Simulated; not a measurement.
Consider Pd.

Input file:

```
crystal:
  lattice:
    - [-1.5826937604, 1.5826937604, 1.5826937604]
    - [1.5826937604, -1.5826937604, 1.5826937604]
    - [1.5826937604, 1.5826937604, -1.5826937604]
  atoms:
    - { symbol: Pd, position: [0.0, 0.0, 0.0] }
hamiltonian:
  xc: lda
  pseudopotentials: { kind: paw }
kpoints:
  mp_grid: { grid: [12, 12, 12] }
scf:
  occupations: { method: fermi_dirac, width: 0.05 }
output:
  forces: true
  stress: true
  eigenvalues: true
  write_density: true
  write_potential: true
  elf: true
  volumetric_format: npy
```

Run with:

```sh
dft run input.yaml --threads 2 --pin off --max-ram 5632MiB --backend cpu --events-out ev --progress --plain --runs-dir out
```

Below, planes, directions and counts refer to the conventional cell (a = 3.17 Å, b = 3.17 Å, c = 3.17 Å, α = 90.00°, β = 90.00°, γ = 90.00°).

Space group Im-3m; a cell that goes back to a database of computed crystals (as listed there, or changed since), not necessarily the ambient phase; computed pressure about −18 GPa in this cell.

Computed with Kohn-Sham DFT of a periodic cell, LDA, built-in PAW.

**What will maps of the valence pseudo-density and electron localisation function show?**

Pd–Pd (2.74 Å): ρ at the midpoint is about 0.3 e/Å³; the ELF is about 0.20 at the midpoint: no localised pair shows between them.

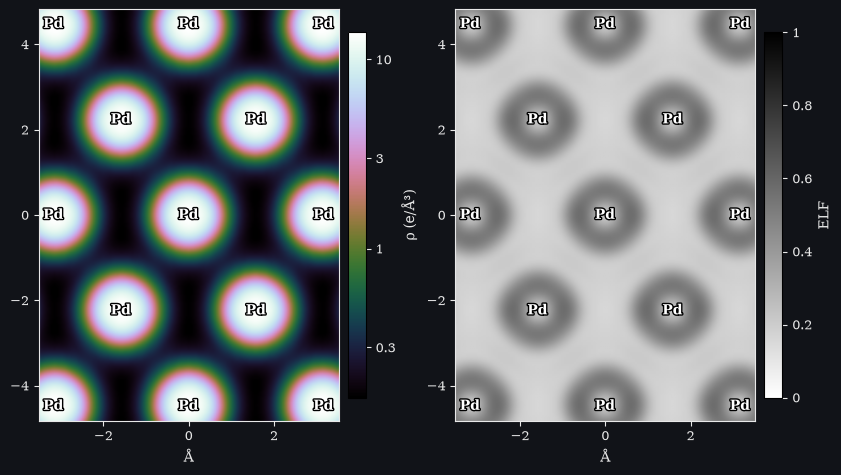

Computed valence pseudo-density and electron localisation function on the (110) plane of the conventional cell, in this order. 

Core electrons are frozen (PAW), and the valence fields are smoothed inside the atomic spheres.

Cost: a run of the LDA single point behind this took 3.7 s of wall time on 2 threads of Intel Xeon at 2.5 GHz (Skylake/Cascade Lake), with a peak memory of 0.28 GiB. The host was shared with other jobs. The program was a development build.
